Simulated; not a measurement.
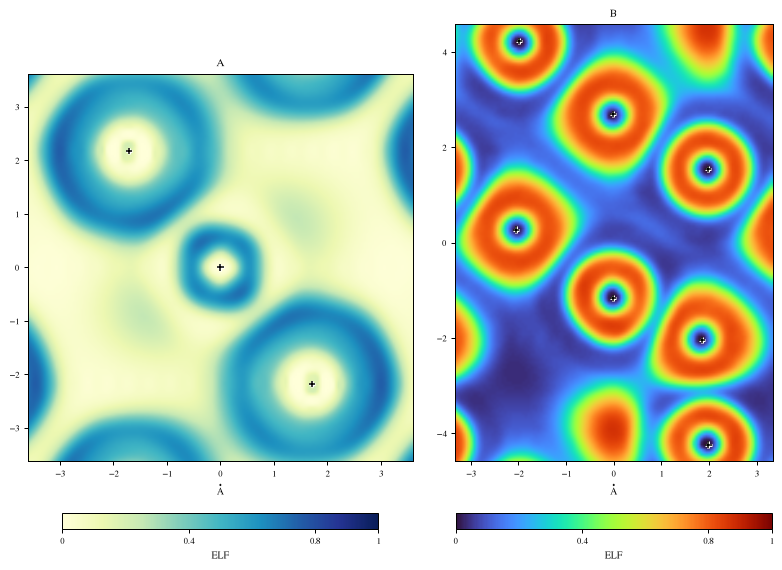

The ELF of 2 systems, each on a plane through atoms (crosses mark nuclei in the plane).

Computed with an electronic-structure code, DFT PBE, scalar-relativistic, plane waves, PAW.

System 1: TiTe2, the (110) plane of the conventional cell. Space group P-3m1; computed without spin polarisation.

```cif
data_structure
_symmetry_space_group_name_H-M 'P 1'
_symmetry_Int_Tables_number 1
_cell_length_a 3.7770
_cell_length_b 3.7770
_cell_length_c 6.4980
_cell_angle_alpha 90.000
_cell_angle_beta 90.000
_cell_angle_gamma 120.000
_cell_volume 80.28
loop_
_atom_site_label
_atom_site_type_symbol
_atom_site_fract_x
_atom_site_fract_y
_atom_site_fract_z
_atom_site_occupancy
Ti1 Ti 0.00000 0.00000 0.00000 1
Te1 Te 0.66667 0.33333 0.26280 1
Te2 Te 0.33333 0.66667 0.73720 1
```

System 2: Zr15N19 (cell with a defect), the (001) plane of the calculation cell. The program warned that a starting moment wasn't kept; spin-polarised.

Which map belongs to which system?

Panel A is system 1, TiTe2: the plane holds Ti and Te. Ti–Te (2.77 Å): the ELF peaks at about 0.70 in the valence shell of Te, 1.2 Å from its nucleus, and is about 0.60 at the midpoint. Panel B is system 2, Zr15N19: the plane holds Zr and N. Zr–N (2.07 Å): the ELF peaks at about 0.80 in the valence shell of N, 0.6 Å from its nucleus, and drops to about 0.25 between the two atoms: no shared electron pair shows on this line.

Wall-clock times: PBE single point (3 atoms), 16 s on one thread of Arm Neoverse V2; PBE relaxation (34 atoms), 70 s on 4 threads of virtual AMD Turin (Zen 5). Launch command of the longer: `dft run input.yaml --threads 4 --pin off --max-ram 10240MiB --backend cpu --events-out ev --progress --plain --runs-dir out`. This isn't a like-for-like benchmark. The hosts were shared, so the times are rough. The program was a development build.
